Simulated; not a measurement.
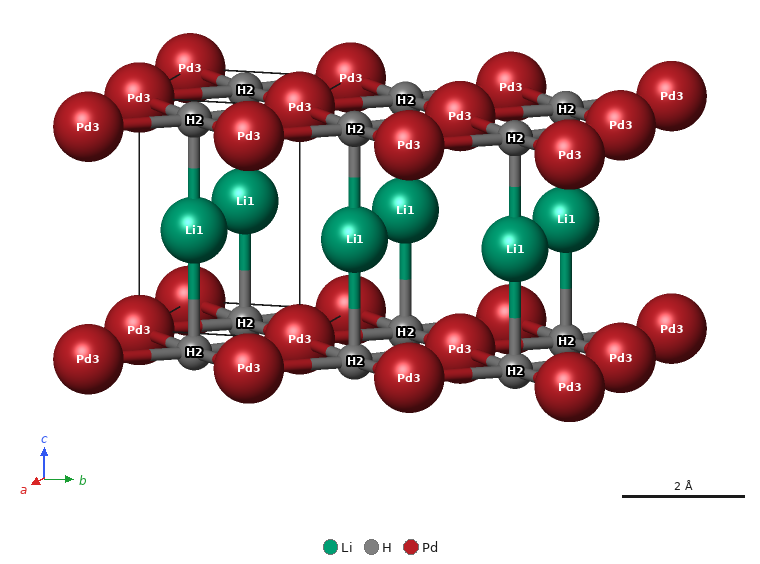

Figure 1. The structure as given in the input (ball-and-stick view of the cell of the calculation, repeated 2 × 3 × 1, seen slightly off an axis; atoms are numbered from 1 in the order of the input). An atom can appear more than once, as a periodic image.

**Two runs on LiPdH**

System: LiPdH (P4mm, 3 atoms in the cell).
Method of run A: DFT, PBE, PAW with the program's default frozen-core files, scalar-relativistic, no spin polarisation.

The structure derives from a Materials Project entry. Text and figures count atoms from 1; the logs count them from 0 in places.

## Input file, run A
```yaml
crystal:
  lattice:
    - [2.7794667, 0.0, 0.0]
    - [0.0, 2.7794667, 0.0]
    - [0.0, 0.0, 3.90431543]
  atoms:
    - { symbol: Li, position: [0.5, 0.5, 0.5125] }
    - { symbol: H, position: [0.5, 0.5, -0.0125] }
    - { symbol: Pd, position: [0.0, 0.0, 0.0] }
kpoints:
  mp_grid: { grid: [10, 10, 7] }
scf:
  occupations: { method: fermi_dirac, width: 0.05 }
hamiltonian:
  xc: pbe
  pseudopotentials: { kind: paw }
output:
  forces: true
  stress: true
  eigenvalues: true
  populations: true
```

Command:
```bash
dft run input.yaml --threads 1 --pin off --max-ram 3072MiB --backend cpu --events-out ev --progress --plain --runs-dir out
```

Hardware: 1 thread of Intel Xeon (Granite Rapids), 32 GiB of memory available, shared host.

## Output, shortened to warnings, some set-up lines, iterations and results (run A)
```
Basis set: ecut = 420 eV, 601 PW (Γ), exchange–correlation on 40×40×54 points (8 copies of the dense FFT grid, shifted against one another)
Symmetry: 8 space group operations
k-points: 84 of 700 (time reversal used)
Initial density: superposition of atomic densities (neutral atoms: chi_scale 0, normalization atom), corrected by the library's trained network
[...]
SCF iter   1: F=—  HF=-7194.603805 eV  |F-HF|=—  |Δ(HF+E_count)|=         —  Δρ=3.17e-3  dr2=7.21e-4  ethr=1.77e-3  ⟨swp⟩=5.7  Hψ=6492  notcnv=0
SCF iter   2: F=—  HF=-7194.604297 eV  |F-HF|=—  |Δ(HF+E_count)|=   4.91e-4  Δρ=1.73e-3  dr2=2.61e-4  ethr=3.28e-6  ⟨swp⟩=1.3  Hψ=2046  notcnv=0
SCF iter   3: F=—  HF=-7194.604420 eV  |F-HF|=—  |Δ(HF+E_count)|=   1.23e-4  Δρ=2.25e-4  dr2=1.71e-5  ethr=1.18e-6  ⟨swp⟩=2.3  Hψ=2077  notcnv=0
SCF iter   4: F=—  HF=-7194.604415 eV  |F-HF|=—  |Δ(HF+E_count)|=   4.24e-6  Δρ=5.73e-5  dr2=5.79e-7  ethr=7.77e-8  ⟨swp⟩=2.4  Hψ=1710  notcnv=0
SCF iter   5: F=—  HF=-7194.604416 eV  |F-HF|=—  |Δ(HF+E_count)|=   3.26e-7  Δρ=2.20e-5  dr2=2.55e-7  ethr=2.63e-9  ⟨swp⟩=2.4  Hψ=1968  notcnv=0
SCF iter   6: F=-7194.604416 eV  HF=-7194.604416 eV  |F-HF|=4.99e-9  |Δ(HF+E_count)|=   8.07e-8  Δρ=4.00e-6  dr2=7.03e-9  ethr=4.55e-10  ⟨swp⟩=2.9  Hψ=4441  notcnv=0
SCF 1 converged in 6 iterations: F = -7194.604416 eV  dr2 = 7.03e-9
SCF converged after 6 iterations
Free energy (F): -7194.604416 eV
Harris-Foulkes:  -7194.604416 eV  (|F-HF|=4.99e-9)
Internal energy: -7194.599877 eV  (E = F + TS)
E sigma→0 (E₀):  -7194.602146 eV
Entropy (-TS):   -0.004539 eV (-1.513 meV/atom)
Fermi energy:    11.683410 eV
--- Per-component energies (eV) ---
  E_band       = -352.612098
  E_kinetic    = 551.179906
  E_local      = -2724.665464  (includes V_loc(G=0)·N_el)
  E_nonlocal   = 185.125153
  E_hartree    = 1108.822636
  E_xc         = -189.406496
  E_vxc        = -238.466177  (∫ρ·V_xc dr)
  E_paw        = -3772.150247  (= ΣΔE_a)
  E_vpaw       = -343.428862  (= ΣTr[D̂ρ^β])
  E_aug_tail   = -0.000765  (compensation charges beyond the density's cutoff)
  E_ewald      = -2353.504600
  E_smearing   = -0.004539  (= −TS)
  E_closure    = -0.000000  (closes the sum)
  Σ components = -7194.604416   (vs F -7194.604416, Δ=0.00e0)
--- Forces (eV/Å), atoms counted from 1 ---
  atom   1  Li    -0.00000000     0.00000000    -0.31205922
  atom   2  H      0.00000000     0.00000000     0.27229280
  atom   3  Pd    -0.00000000     0.00000000     0.03953405
  max |Σ_I F_I| component: 2.32e-4 eV/Å
--- Stress (GPa, compression-positive) ---
        2.267502       0.000000       0.000000
        0.000000       2.267502       0.000000
        0.000000       0.000000       2.334278
  P = ⅓ Tr σ = 2.2898 GPa (22.898 kbar)
--- Löwdin populations: 3 sites ---
  site symbol       q [e]
     0     Li      2.7566
     1      H      1.3876
     2     Pd     17.5453
  spilling = 0.014113 (of n_electrons = 22.000000)
```

For run B the input was changed thus:
```diff
+  max_iter: 100
+magnetization:
+  spin_polarized: true
+  initial_magnetization: 1
```

What does this change do to the results?

The energy is the same within 0.01 meV per atom. With spin allowed, the absolute moment of the cell comes to 0.00 μB. The SCF takes 16 iterations against 6. On the same kind of shared host run B took about 3.3 times as long. The two runs start from different initial densities, which also moves the count.

## Output, shortened to warnings, some set-up lines, iterations and results (run B)
```
WARN: the starting moments were not kept: the SCF closed with an absolute magnetisation of 5.8e-6 μB, where they sum to 1 μB in size (3 sites). That is at most 0.1 of that sum. Measured as dr2_m measures the in/out step, that magnetisation stands 4.0e-12 eV from none, at or under the dr2_threshold of 1.0e-7 eV: it is no larger than a step whose dr2_m would equal this threshold. The system may …
Basis set: ecut = 420 eV, 601 PW (Γ), exchange–correlation on 40×40×54 points (8 copies of the dense FFT grid, shifted against one another)
Symmetry: 8 space group operations
k-points: 84 of 700 (time reversal used)
Initial density: superposition of atomic densities (chi_scale 0.1, normalization cell, long waves kept (reshape's long-wave potential 0.00 eV rms))
[...]
SCF iter   1: F=—  HF=-7198.328027 eV  |F-HF|=—  |Δ(HF+E_count)|=         —  Δρ=1.36e-1 (↑1.05e-1 ↓1.36e-1)  dr2=2.53e1  dr2_m=2.85e-1  M=1.000 μB ∫|m|=1.000 μB  β_m=1.00  …
SCF iter   2: F=—  HF=-7195.092326 eV  |F-HF|=—  |Δ(HF+E_count)|=         —  Δρ=6.20e-2 (↑6.20e-2 ↓2.93e-2)  dr2=3.20e0  dr2_m=2.08e-1  M=0.113 μB ∫|m|=0.115 μB  β_m=0.30  …
SCF iter   3: F=—  HF=-7194.638313 eV  |F-HF|=—  |Δ(HF+E_count)|=   4.54e-1  Δρ=4.38e-2 (↑2.06e-2 ↓4.38e-2)  dr2=5.17e-1  dr2_m=1.29e-1  M=0.061 μB ∫|m|=0.061 μB  β_m=0.30  …
SCF iter   4: F=—  HF=-7194.574994 eV  |F-HF|=—  |Δ(HF+E_count)|=   6.33e-2  Δρ=2.14e-2 (↑1.70e-2 ↓2.14e-2)  dr2=7.29e-2  dr2_m=6.68e-2  M=0.047 μB ∫|m|=0.048 μB  β_m=0.30  …
SCF iter   5: F=—  HF=-7194.578759 eV  |F-HF|=—  |Δ(HF+E_count)|=   3.77e-3  Δρ=1.24e-2 (↑1.24e-2 ↓1.05e-2)  dr2=3.54e-3  dr2_m=3.52e-2  M=0.036 μB ∫|m|=0.037 μB  β_m=0.30  …
[... 7 lines ...]
SCF iter  13: F=—  HF=-7194.604415 eV  |F-HF|=—  |Δ(HF+E_count)|=   1.21e-6  Δρ=1.84e-5 (↑1.84e-5 ↓1.53e-5)  dr2=7.34e-8  dr2_m=7.08e-8  M=0.001 μB ∫|m|=0.001 μB  β_m=0.87  …
SCF iter  14: F=—  HF=-7194.604416 eV  |F-HF|=—  |Δ(HF+E_count)|=   4.84e-7  Δρ=6.54e-6 (↑6.54e-6 ↓5.81e-6)  dr2=6.86e-9  dr2_m=8.88e-9  M=0.000 μB ∫|m|=0.000 μB  β_m=0.85  …
SCF iter  15: F=—  HF=-7194.604416 eV  |F-HF|=—  |Δ(HF+E_count)|=   6.42e-8  Δρ=1.33e-6 (↑1.33e-6 ↓1.11e-6)  dr2=2.83e-10  dr2_m=3.54e-10  M=0.000 μB ∫|m|=0.000 μB  β_m=0.85  …
SCF iter  16: F=-7194.604416 eV  HF=-7194.604416 eV  |F-HF|=1.55e-11  |Δ(HF+E_count)|=   2.14e-9  Δρ=2.26e-7 (↑2.26e-7 ↓1.93e-7)  dr2=1.71e-11  dr2_m=7.32e-12  M=0.000 μB …
SCF 1 converged in 16 iterations: F = -7194.604416 eV  dr2 = 1.71e-11
WARN: the starting moments were not kept: the SCF closed with an absolute magnetisation of 5.8e-6 μB, where they sum to 1 μB in size (3 sites). That is at most 0.1 of that sum. Measured as dr2_m measures the in/out step, that magnetisation stands 4.0e-12 eV from none, at or under the dr2_threshold …
SCF converged after 16 iterations
Magnetization: 0.0000 μB (11.0000 up, 11.0000 down)
Absolute magnetization: 0.0000 μB (∫|ρ↑−ρ↓|, with the PAW one-centre terms)
Spin contamination: 0.0000 ħ² per cell (⟨S²⟩ above its minimum at these occupations)
Per-site moments (μB) at R_I (Å): [(3.24271831853698e-7, 0.7650018045656252), (-1.9901077909980287e-7, 0.7650018045656252), (-1.1651851898311873e-6, 0.8109690614306712)]
Free energy (F): -7194.604416 eV
Harris-Foulkes:  -7194.604416 eV  (|F-HF|=1.55e-11)
Internal energy: -7194.599877 eV  (E = F + TS)
E sigma→0 (E₀):  -7194.602146 eV
Entropy (-TS):   -0.004539 eV (-1.513 meV/atom)
Fermi energy:    11.683423 eV
--- Per-component energies (eV) ---
  E_band       = -352.611848
  E_kinetic    = 551.179791
  E_local      = -2724.664353  (includes V_loc(G=0)·N_el)
  E_nonlocal   = 185.124876
  E_hartree    = 1108.821768
  E_xc         = -189.406513
  E_vxc        = -238.466201  (∫ρ·V_xc dr)
  E_paw        = -3772.150082  (= ΣΔE_a)
[...]
```

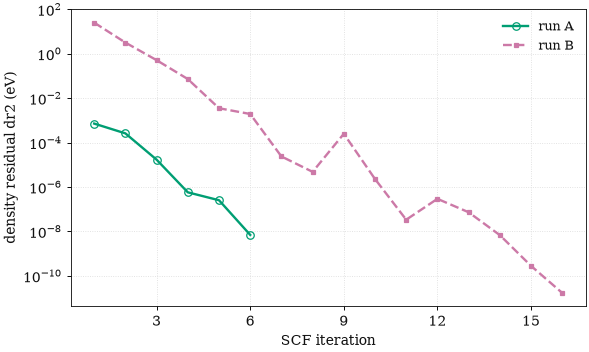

Figure 2. Convergence of the two runs: density residual dr2 against the SCF iteration. Run A takes 6 iterations in all, and run B takes 16.

## The two runs side by side

| quantity | run A | run B |
| --- | --- | --- |
| outcome | converged | converged |
| free energy per atom (eV) | −2398.2015 | −2398.2015 |
| energy per atom, smearing taken to zero (eV) | −2398.2007 | −2398.2007 |
| pressure (GPa) | 2.29 | 2.29 |
| largest force (eV/Å) | 0.312 | 0.312 |
| SCF iterations | 6 | 16 |
| irreducible k-points | 84 | 84 |
| plane waves at Γ | 601 | 601 |
| net moment of the cell (μB) | – | 0.00 |
| absolute moment of the cell (μB) | – | 0.00 |
| wall time (shared host) | 2.6 s | 8.5 s |

For run B: The input was spoiled on purpose: a spin that needn't suit the system (`magnetization`). It hardly changed the energy here: the run converged to that of the sound run within 1 meV per atom. Warnings: starting moments were lost or changed.
